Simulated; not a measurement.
## Electronic structure of Zr₉S₁₈N (cell with a defect) in real space

Input file:

```
crystal:
  lattice:
    - [5.5278124674, 3.1914840161, 6.7579086874]
    - [-5.5278124674, 3.1914840161, 6.7579086874]
    - [0.0, -6.3829680322, 6.7579086874]
  atoms:
    - { symbol: Zr, position: [1.0, 0.3333333333, 0.6666666667] }
    - { symbol: Zr, position: [1.0, 0.6666666667, 0.3333333333] }
    - { symbol: Zr, position: [0.3333333333, 0.0, 0.6666666667] }
    - { symbol: Zr, position: [0.0021959852, 0.0028056956, -0.006764834], spin: 0.111 }
    - { symbol: Zr, position: [0.3387077527, 0.3302444965, 0.3416482566], spin: 0.111 }
    - { symbol: Zr, position: [0.6666666667, 0.6666666667, 0.6666666667] }
    - { symbol: Zr, position: [0.3333333333, 0.6666666667, 0.0] }
    - { symbol: Zr, position: [0.6666666667, 0.0, 0.3333333333] }
    - { symbol: Zr, position: [0.6666666667, 0.3333333333, 0.0] }
    - { symbol: S, position: [0.4841167653, 0.4841167653, 0.8174500986] }
    - { symbol: S, position: [0.4841167653, 0.8174500986, 0.4841167653] }
    - { symbol: S, position: [0.8174500986, 0.1507834319, 0.8174500986] }
    - { symbol: S, position: [0.4843827399, 0.1546458078, 0.1521203512], spin: 0.111 }
    - { symbol: S, position: [0.8174500986, 0.4841167653, 0.4841167653] }
    - { symbol: S, position: [0.1507834319, 0.8174500986, 0.8174500986] }
    - { symbol: S, position: [0.8174500986, 0.8174500986, 0.1507834319] }
    - { symbol: S, position: [0.1514987843, 0.143161592, 0.4809177018], spin: 0.111 }
    - { symbol: S, position: [0.1482674993, 0.4796955243, 0.1454327666], spin: 0.111 }
    - { symbol: S, position: [0.1825499014, 0.5158832347, 0.5158832347] }
    - { symbol: S, position: [0.1728583069, 0.836099273, 0.1882014477], spin: 0.111 }
    - { symbol: S, position: [0.5158832347, 0.1825499014, 0.5158832347] }
    - { symbol: S, position: [0.1870463637, 0.1786046635, 0.8574180208], spin: 0.111 }
    - { symbol: S, position: [0.5158832347, 0.5158832347, 0.1825499014] }
    - { symbol: S, position: [0.8492165681, 0.8492165681, 0.5158832347] }
    - { symbol: S, position: [0.5158832347, 0.8492165681, 0.8492165681] }
    - { symbol: S, position: [0.8560501039, 0.183571196, 0.1731157486], spin: 0.111 }
    - { symbol: S, position: [0.8492165681, 0.5158832347, 0.8492165681] }
    - { symbol: "N", position: [0.1666968964, 0.1658999342, 0.1669695555], spin: 0.111 }
  host:
    lattice:
      - [3.6852083116, 0.0, 0.0]
      - [-1.8426041558, 3.1914840161, 0.0]
      - [0.0, 0.0, 6.7579086874]
    atoms:
      - { symbol: Zr, position: [0.0, 0.0, 0.0] }
      - { symbol: S, position: [0.6666666667, 0.3333333333, 0.7856836291] }
      - { symbol: S, position: [0.3333333333, 0.6666666667, 0.2143163709] }
basis:
  ecutwfc: 420
  xc_grid: 2
kpoints:
  mp_grid: { grid: [2, 2, 2], shift: [0.5, 0.5, 0.5] }
hamiltonian:
  xc: pbe
scf:
  occupations: { method: gaussian, width: 0.01 }
output:
  forces: true
  stress: false
  eigenvalues: true
  populations: true
  charged_corrections:
    defect_position: [0.16666667, 0.16666667, 0.16666667]
    epsilon: [[53.0185, 0.0, 0.0], [0.0, 53.0185, 0.0], [0.0, 0.0, 3.7275]]
  write_density: true
  write_potential: true
  elf: true
  volumetric_format: npy
magnetization:
  spin_polarized: true
relax:
  adjacent_minimum: "off"
  f_tol: 0.025
  max_steps: 45
```

Command:

```sh
dft run input.yaml --threads 4 --pin off --max-ram 10240MiB --backend cpu --events-out ev --progress --plain --runs-dir out
```

The fields are those of the run's last geometry, not of the input's.

Spin-polarised.

All numbers below come from DFT PBE, scalar-relativistic, plane waves, PAW.

In a PAW calculation such maps are meaningful between the atoms, not at the nuclei.

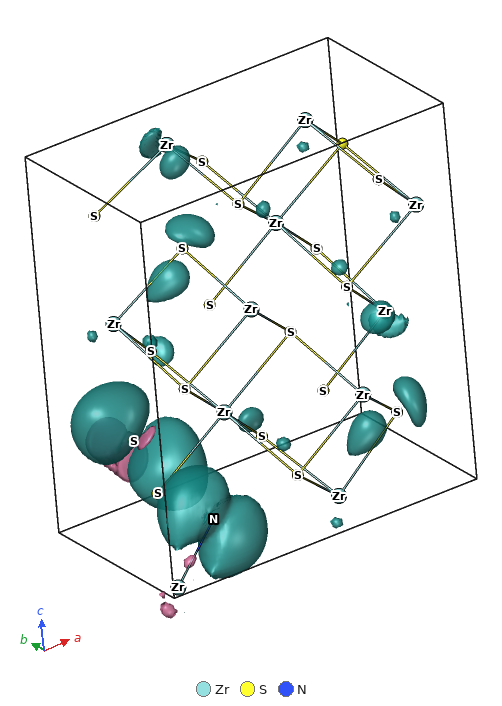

Figure 1. Isosurfaces of the spin density (up minus down) at +0.008 (teal) and −0.008 e/Å³ (pink), seen slightly off an axis. Sticks mark near contacts.

Question: Describe the spin distribution.

Answer: The spin density sits on N: +0.3 μB in one cell of 28 atoms, with smaller moments on other sites: S (up to +0.05 μB): with much of the spin spread outside that site. The cell of the calculation (28 atoms) carries 1.0 μB of net spin moment.

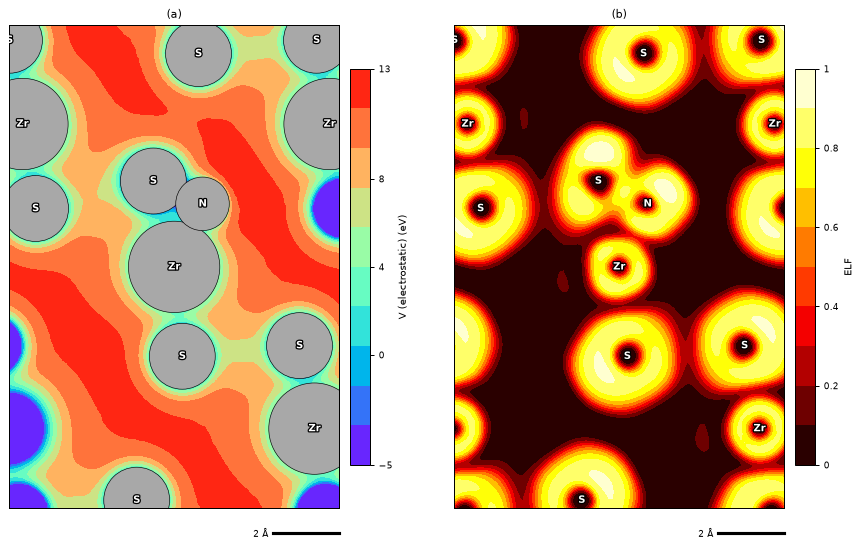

Figure 2. (a) electrostatic potential (local pseudopotential plus Hartree) felt by an electron; (b) ELF on the (101̄) plane of the calculation cell. Grey discs cover the atomic cores in the potential map.

Question: What do the fields say about this system?

Answer: Atoms in the plane: Zr, S and N.
S–N (1.64 Å): the ELF peaks at about 0.80 between the atoms, as expected for a covalent bond.
Zr–N (2.09 Å): the ELF peaks at about 0.85 in the valence shell of N, 0.6 Å from its nucleus, and drops to about 0.35 between the two atoms.
Zr–S (2.55 Å): the ELF peaks at about 0.85 in the valence shell of S, 0.8 Å from its nucleus, and is about 0.40 at the midpoint.
Zr–S (2.59 Å): the ELF peaks at about 0.85 in the valence shell of S, 0.8 Å from its nucleus, and is about 0.40 at the midpoint.
The features right at Zr lie inside the PAW spheres, where the map follows smoothed inner orbitals and isn't to be read closely.
Outside the cores the potential energy rises away from the atoms and is highest about 1.4 Å from the nearest atoms; its zero is arbitrary.

Question: Metal or insulator at this level of theory?

Answer: It is gapped, with a Kohn–Sham gap of 0.40 eV on the k-point mesh, an upper bound to the gap of this method.

The PBE relaxation behind this (28 atoms in its input) needed 16 min of wall time on 4 threads of virtual AMD Turin (Zen 5), with a peak memory of 3.2 GiB. The machine was shared, and the program was a development build.
